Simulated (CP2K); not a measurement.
**TiSeS: 6 runs along one coordinate**

System: TiSeS (P3m1, 3 atoms in the cell).
Method: Kohn-Sham DFT of a periodic cell, PBEsol, GTH-PBE with UZH-TZVP basis, no spin polarisation (CP2K 2026.2).

The 6 runs differ only in the geometry, by an even scaling of the cell at fixed fractional positions. The structure derives from a Materials Project entry.

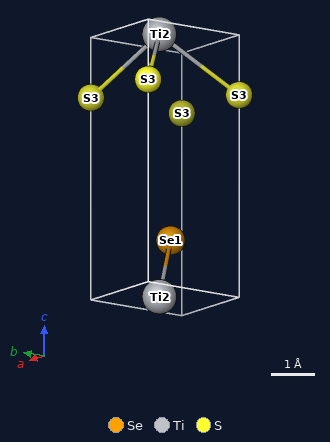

Figure 1. The structure of run 4 (ball-and-stick view of the cell of the calculation, seen at an oblique angle; atoms are numbered from 1 in the order of the input).

## Input of run 4
```
&GLOBAL
  PROJECT tises_eos
  RUN_TYPE ENERGY_FORCE
  PRINT_LEVEL LOW
&END GLOBAL
&FORCE_EVAL
  METHOD QS
  STRESS_TENSOR ANALYTICAL
  &DFT
    BASIS_SET_FILE_NAME BASIS_MOLOPT_UZH
    POTENTIAL_FILE_NAME POTENTIAL_UZH
    WFN_RESTART_FILE_NAME previous-RESTART.kp
    &MGRID
      CUTOFF 450
      REL_CUTOFF 60
      NGRIDS 5
    &END MGRID
    &QS
      METHOD GPW
      EPS_DEFAULT 1.0E-10
    &END QS
    &KPOINTS
      SCHEME MONKHORST-PACK 9 9 5
      GAMMA_CENTERED T
      SYMMETRY T
      SYMMETRY_BACKEND SPGLIB
    &END KPOINTS
    &SCF
      SCF_GUESS RESTART
      EPS_SCF 1.0E-6
      MAX_SCF 100
      ADDED_MOS 15
      CHOLESKY OFF
      EPS_EIGVAL 1.0E-7
      &DIAGONALIZATION ON
        ALGORITHM STANDARD
      &END DIAGONALIZATION
      &MIXING ON
        METHOD BROYDEN_MIXING
        ALPHA 0.4
        BETA 1.5
        NBUFFER 8
      &END MIXING
      &SMEAR ON
        METHOD FERMI_DIRAC
        ELECTRONIC_TEMPERATURE 580.23
      &END SMEAR
    &END SCF
    &XC
      &XC_FUNCTIONAL
        &GGA_X_PBE_SOL
        &END GGA_X_PBE_SOL
        &GGA_C_PBE_SOL
        &END GGA_C_PBE_SOL
      &END XC_FUNCTIONAL
    &END XC
    &PRINT
      &KPOINTS ON
      &END KPOINTS
      &MULLIKEN ON
      &END MULLIKEN
      &MO ON
        ENERGIES T
        OCCUPATION_NUMBERS T
        &EACH
          QS_SCF 0
        &END EACH
        ADD_LAST NUMERIC
      &END MO
    &END PRINT
  &END DFT
  &SUBSYS
    &CELL
      A 3.5113697660 0.0000000000 0.0000000000
      B -1.7556848830 3.0409354194 0.0000000000
      C 0.0000000000 0.0000000000 6.2228346368
      PERIODIC XYZ
    &END CELL
    &COORD
      SCALED
      Se  0.6666666667 0.3333333333 0.2432106800
      Ti  0.3333333333 0.6666666667 0.9859768000
      S   0.0000000000 0.0000000000 0.7708135100
    &END COORD
    &KIND Se
      BASIS_SET TZVP-MOLOPT-PBE-GTH-q6
      POTENTIAL GTH-PBE-q6
    &END KIND
    &KIND Ti
      BASIS_SET TZVP-MOLOPT-PBE-GTH-q12
      POTENTIAL GTH-PBE-q12
    &END KIND
    &KIND S
      BASIS_SET TZVP-MOLOPT-PBE-GTH-q6
      POTENTIAL GTH-PBE-q6
    &END KIND
    &PRINT
      &ATOMIC_COORDINATES ON
      &END ATOMIC_COORDINATES
      &CELL ON
      &END CELL
    &END PRINT
  &END SUBSYS
  &PRINT
    &FORCES ON
    &END FORCES
    &STRESS_TENSOR ON
    &END STRESS_TENSOR
  &END PRINT
&END FORCE_EVAL
```

Command:
```bash
OMP_NUM_THREADS=1 cp2k.psmp -i tises_eos.inp -o tises_eos.out
```

Lattice vectors (Å) and fractional positions of run 4:
```
   3.511370    0.000000    0.000000
  -1.755685    3.040935    0.000000
   0.000000    0.000000    6.222835
Se  0.666667  0.333333  0.243211
Ti  0.333333  0.666667  0.985977
S   0.000000  0.000000  0.770814
```

Run 2 differs from it as follows:
```diff
-      A 3.5113697660 0.0000000000 0.0000000000
-      B -1.7556848830 3.0409354194 0.0000000000
-      C 0.0000000000 0.0000000000 6.2228346368
+      A 3.4411234446 0.0000000000 0.0000000000
+      B -1.7205617223 2.9801003205 0.0000000000
+      C 0.0000000000 0.0000000000 6.0983444034
```

## Results, with one run withheld

| run | volume per atom (Å³) | free energy per atom, from the lowest run given (meV) | pressure (GPa) |
| --- | --- | --- | --- |
| 1 | 20.412 | 10.01 | 3.93 |
| 2 | 20.846 | ? | ? |
| 3 | 21.280 | 0.00 | −0.10 |
| 4 | 22.149 | 9.75 | −3.38 |
| 5 | 22.583 | 20.85 | −4.78 |
| 6 | 23.017 | 35.53 | −6.04 |

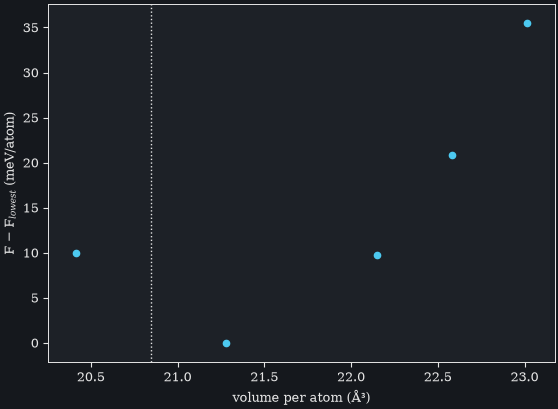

Figure 2. Free energy per atom of the runs given; the dotted line marks run 2.

Fit the runs given and predict run 2.

A cubic polynomial in V^(−2/3) (the Birch–Murnaghan form), fitted to the 5 runs given, misses them by at most 0.01 meV per atom. With x = V^(−2/3) − 0.12793 Å⁻², it reads F = 4.4801 − 3752.5 x + 7.8317e+05 x² + 3.993e+05 x³ (meV per atom). At run 2 it gives 2.27 meV per atom, and the run itself gives 2.27. The slope of the fit gives a pressure −dF/dV of 1.81 GPa there, and the run prints 1.81 GPa. The fit has its minimum at 21.256 Å³ per atom, where V d²F/dV² gives 89.4 GPa. Cell shape and fractional positions are held, so this is the stiffness under even scaling; the relaxed bulk modulus wasn't computed and can be far lower in a crystal of layers, chains or molecules like this one.

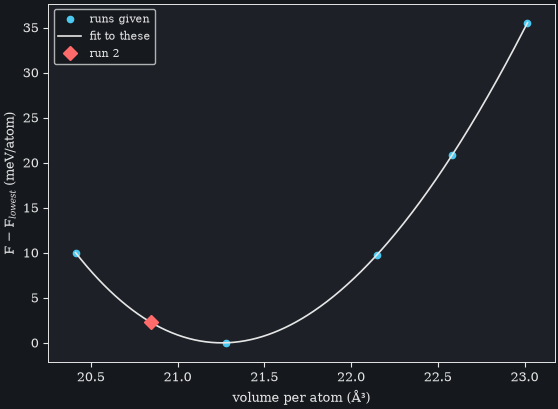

Figure 3. The fit and the withheld run.

## Some lines of the output (run 2)
```
[...]
 CELL_REF| Volume [angstrom^3]:                                        62.537870
                        Smear method:                                FERMI_DIRAC
  Step     Update method      Time    Convergence         Total energy    Change
  Fermi energy:                                                 0.21484470623364
  Total energy:                                               -77.69513186121594
  Total energy (extrapolated to T->0):                        -77.69505012919500
 MO| E(Fermi):            0.214845 a.u.          5.846222 eV
 MO| Band gap:            0.089279 a.u.          2.429408 eV
 MO| Band gap:            0.094396 a.u.          2.568654 eV
 MO| Band gap:            0.108624 a.u.          2.955810 eV
 MO| Band gap:            0.116667 a.u.          3.174677 eV
 MO| Band gap:            0.115909 a.u.          3.154036 eV
 MO| Band gap:            0.108011 a.u.          2.939133 eV
 MO| Band gap:            0.101986 a.u.          2.775191 eV
```

Run times: 6 timed runs behind this (PBEsol single point; inputs of 3 atoms) took 28 to 34 s of wall time each (median 32 s), on one thread of Arm Neoverse V1. The hosts were shared with other jobs.
